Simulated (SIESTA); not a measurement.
## CuCl2: 7 runs along one coordinate

System: CuCl2 (I4/mmm, 3 atoms in the cell).
Method: Kohn-Sham DFT of a periodic cell, LDA, PseudoDojo 0.4 standard, converted to PSML, no spin polarisation (SIESTA 5.4.2).

The 7 runs differ only in the geometry, by an even scaling of the cell at fixed fractional positions. The structure derives from a Materials Project entry.

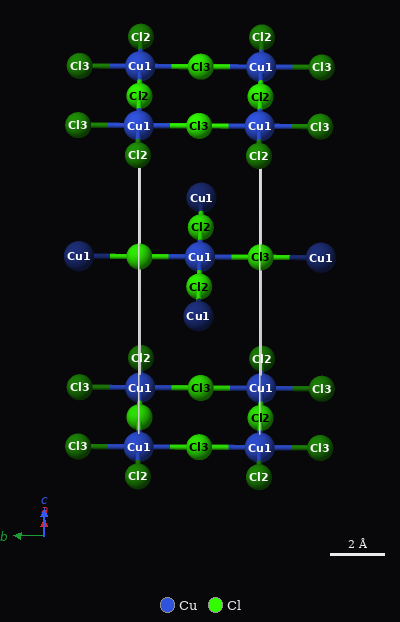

Figure 1. The structure of run 4 (ball-and-stick view of the cell 2 times as large as that of the calculation, set on its symmetry axes, seen at an oblique angle; neighbours outside the cell are drawn fainter; atoms are numbered from 1 in the order of the input). An atom can appear more than once, as a periodic image.

**Input of run 4**
```
SystemName                      CuCl2
SystemLabel                     CuCl2
NumberOfSpecies                 2
NumberOfAtoms                   3
%block ChemicalSpeciesLabel
  1  29 Cu
  2  17 Cl
%endblock ChemicalSpeciesLabel

LatticeConstant                 1.0 Ang
%block LatticeVectors
    -2.2548590000     2.2548590000     6.8599030000
     2.2548590000    -2.2548590000     6.8599030000
     2.2548590000     2.2548590000    -6.8599030000
%endblock LatticeVectors
AtomicCoordinatesFormat         Fractional
%block AtomicCoordinatesAndAtomicSpecies
     0.0000000000     0.0000000000     0.0000000000  1  Cu
     0.0000000000     0.5000000000     0.5000000000  2  Cl
     0.5000000000     0.0000000000     0.5000000000  2  Cl
%endblock AtomicCoordinatesAndAtomicSpecies

%block kgrid.MonkhorstPack
    8   0   0  0.0
    0   8   0  0.0
    0   0   8  0.0
%endblock kgrid.MonkhorstPack
XC.Functional                   LDA
XC.Authors                      PW92
PAO.BasisSize                   DZP
PAO.EnergyShift                 0.003 Ry
Mesh.Cutoff                     800 Ry
OccupationFunction              FD
ElectronicTemperature           0.05 eV
MaxSCFIterations                120
SCF.MustConverge                false
SCF.Mixer.Method                Pulay
SCF.Mixer.Weight                0.25
SCF.Mixer.History               8
SCF.DM.Tolerance                5.0e-05
SCF.H.Tolerance                 1.0e-03 eV
WriteForces                     true
Charge.Mulliken                 end
BandLinesScale                  ReciprocalLatticeVectors
%block BandLines
    1    0.000000   0.000000   0.000000  \Gamma
   14   -0.500000   0.500000   0.000000  X
    2   -0.500000   0.500000  -0.054022  Y
    9   -0.277011   0.277011  -0.277011  S
   11    0.000000   0.000000   0.000000  \Gamma
    6    0.500000   0.500000  -0.500000  Z
    9    0.277011   0.722989  -0.722989  S1
    3    0.000000   0.500000  -0.500000  N
   10   -0.250000   0.750000  -0.250000  P
    4    0.054022   0.945978  -0.500000  Y1
   12    0.500000   0.500000  -0.500000  Z
    1   -0.500000   0.500000   0.000000  X
    3   -0.250000   0.750000  -0.250000  P
%endblock BandLines
%block PAO.Basis
  Cu 5
  n=3 0 2
    2.379 0.000
  n=4 0 2
    7.181 0.000
  n=3 1 2
    2.662 0.000
  n=4 1 1
    7.181
  n=3 2 2
    4.908 0.000
%endblock PAO.Basis
```

Command:
```bash
siesta < CuCl2.fdf > CuCl2.out 2>&1
```

Lattice vectors (Å) and fractional positions of run 4:
```
  -2.254859    2.254859    6.859903
   2.254859   -2.254859    6.859903
   2.254859    2.254859   -6.859903
Cu  0.000000  0.000000  0.000000
Cl -0.000000  0.500000  0.500000
Cl  0.500000  0.000000  0.500000
```

Run 6 has the same physical settings and fractional positions; its lattice vectors (Å) are:
```
  -2.284532    2.284532    6.950175
   2.284532   -2.284532    6.950175
   2.284532    2.284532   -6.950175
```

**Results, with one run withheld**

| run | volume per atom (Å³) | free energy per atom, from the lowest run given (meV) | pressure (GPa) |
| --- | --- | --- | --- |
| 1 | 43.714 | 0.00 | 0.31 |
| 2 | 44.644 | 0.02 | −0.30 |
| 3 | 45.574 | 3.33 | −0.83 |
| 4 | 46.505 | 9.53 | −1.30 |
| 5 | 47.435 | 18.30 | −1.71 |
| 6 | 48.365 | ? | ? |
| 7 | 49.295 | 42.32 | −2.39 |

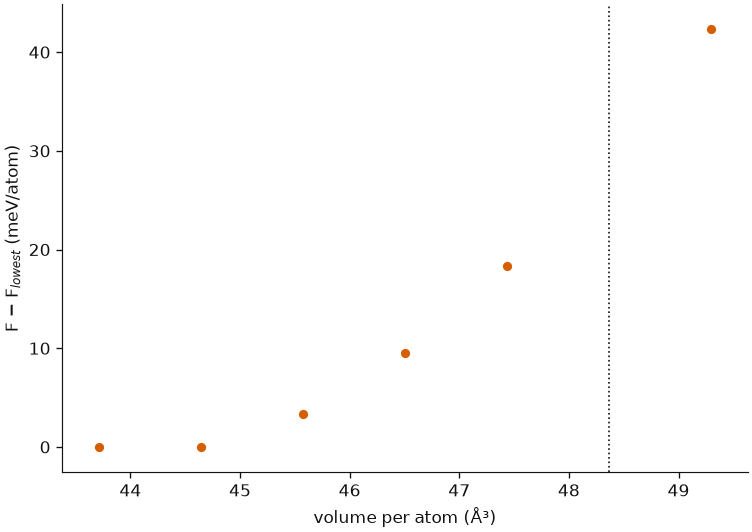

Figure 2. Free energy per atom of the runs given; the dotted line marks run 6.

Fit the runs given and predict run 6.

A cubic polynomial in V^(−2/3) (the Birch–Murnaghan form), fitted to the 6 runs given, misses them by at most 0.01 meV per atom. With x = V^(−2/3) − 0.07774 Å⁻², it reads F = 6.7446 − 6217.5 x + 1.3295e+06 x² + 7.9788e+06 x³ (meV per atom). At run 6 it gives 29.31 meV per atom, and the run itself gives 29.32. The slope of the fit gives a pressure −dF/dV of −2.08 GPa there, and the run prints −2.07 GPa. The fit has its minimum at 44.168 Å³ per atom, where V d²F/dV² gives 28.6 GPa. Cell shape and fractional positions are held, so this is the stiffness under even scaling; the relaxed bulk modulus wasn't computed and can be far lower in a crystal of layers, chains or molecules like this one.

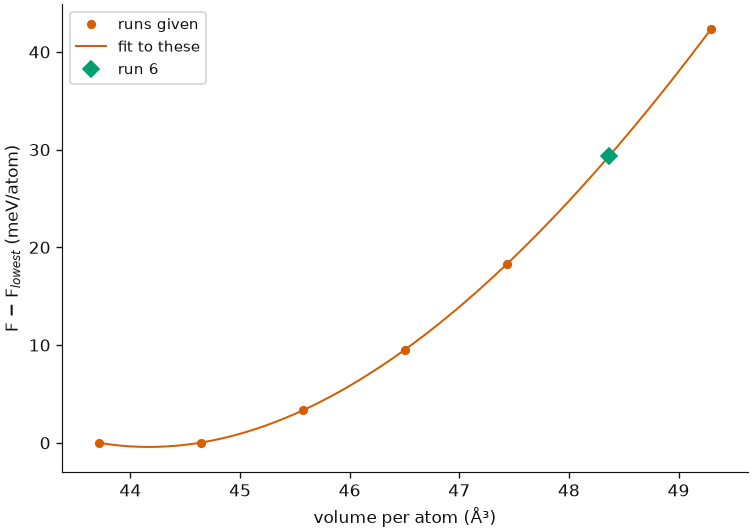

Figure 3. The fit and the withheld run.

**Some lines of the output (run 6)**
```
[...]
outcell: Cell volume (Ang**3)        :    145.0942
stepf: Fermi-Dirac step function
siesta: Etot    =     -6015.535008
siesta: FreeEng =     -6015.568340
        iscf     Eharris(eV)        E_KS(eV)     FreeEng(eV)     dDmax    Ef(eV) dHmax(eV)
siesta: E_KS(eV) =            -6047.1486
siesta: E_KS - E_eggbox =     -6047.1486
siesta: Etot    =     -6047.148642
siesta: FreeEng =     -6047.159052
siesta:         Fermi =      -6.745793
siesta: Cell volume =        145.094211 Ang**3
    Orbital volume contribution        =           1.681573 eV
```

Notes: Points of doubt noted for this run: mulliken charges of long orbitals. The run has no spin polarisation, so a magnetic state may lie lower. With a small basis of atomic orbitals these values can differ much from converged plane-wave results.

Wall time of the runs with 3 atoms in the input: LDA band structure, 42 s on one thread of Intel Xeon Platinum 8488C (Sapphire Rapids); LDA single point (6 runs), 59 s to 2 min each on one thread of Intel Xeon at 2.5 GHz (Skylake/Cascade Lake). Each time covers all that its run computed. The hosts were shared, so the times are rough.
